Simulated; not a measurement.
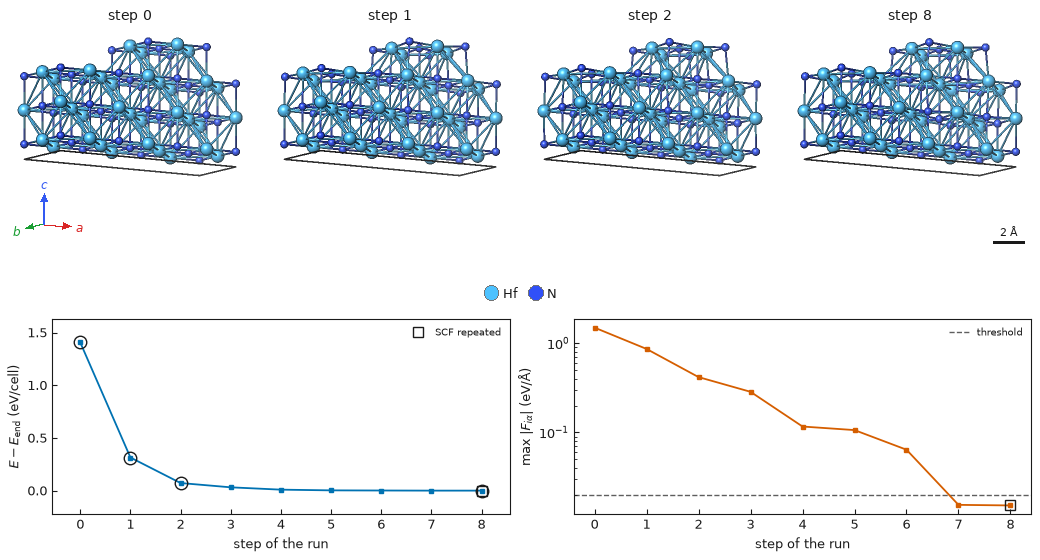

Frames of a constrained relaxation of a slab of composition HfN (cut from the Fm-3m phase), marked on the history of the run. A ball-and-stick model of the cell of the calculation, outlined in the plane, without the vacuum (origin shifted), seen from a free direction.

Case: stripe over 1.5 of 3 cells, two steps. 12 atoms are held fixed.

Theory: DFT PBEsol, scalar-relativistic, plane waves, PAW. (plane-wave cutoff 420 eV; k-point mesh 3 × 8 × 1; occupations gaussian; smearing width 0.1 eV; no spin polarisation; dipole correction; atoms relaxed in a fixed cell; force threshold 0.02 eV/Å; at most 45 steps)

Describe the path.

Answer. Over 7 accepted moves (8 points after the start) the energy falls by 1.406 eV per cell of the calculation. Largest force component left free by the constraints: 1.5 eV/Å at the start, 0.015 eV/Å at the end. 1 step only repeated the SCF at the same geometry. The largest moves, 0.21 Å, are those of Hf atoms. Largest moves by element: Hf 0.21 Å, N 0.16 Å. The lattice vectors keep their values. Near-neighbour distances that change, for instance: Hf–N 2.251 → 2.052 Å, Hf–Hf 3.183 → 3.354 Å, Hf–N 2.251 → 2.080 Å, Hf–N 2.251 → 2.407 Å. Among the angles between lasting bonds that change: Hf–N–Hf 180.0° → 168.3°, Hf–N–Hf 180.0° → 169.4°, Hf–N–Hf 180.0° → 169.6°. Cost: 19 min on 4 threads of Intel(R) Xeon(R) 6975P-C (Granite Rapids), with other jobs on the host, peak memory 8.3 GiB. From step 0 to 1: Hf atoms move most (0.20 Å), energy −1.092 eV per cell of the calculation. From step 1 to 2: a Hf atom moves most (0.08 Å), energy −0.242 eV per cell of the calculation. From step 2 to 8: a Hf atom moves most (0.07 Å), energy −72.0 meV per cell of the calculation.

```json
{"step": "0", "E − E(0), meV/atom": "0.00", "largest force component, eV/Å": "1.4990", "note": ""}
{"step": "1", "E − E(0), meV/atom": "-25.99", "largest force component, eV/Å": "0.8646", "note": ""}
{"step": "2", "E − E(0), meV/atom": "-31.76", "largest force component, eV/Å": "0.4179", "note": ""}
{"step": "3", "E − E(0), meV/atom": "-32.72", "largest force component, eV/Å": "0.2859", "note": ""}
{"step": "4", "E − E(0), meV/atom": "-33.25", "largest force component, eV/Å": "0.1167", "note": ""}
{"step": "5", "E − E(0), meV/atom": "-33.41", "largest force component, eV/Å": "0.1064", "note": ""}
{"step": "6", "E − E(0), meV/atom": "-33.44", "largest force component, eV/Å": "0.0641", "note": ""}
{"step": "7", "E − E(0), meV/atom": "-33.47", "largest force component, eV/Å": "0.0154", "note": ""}
{"step": "8", "E − E(0), meV/atom": "-33.47", "largest force component, eV/Å": "0.0152", "note": "same geometry, SCF repeated"}
```

Limits of the set-up: the cell has an odd number of electrons but was run without spin polarisation.
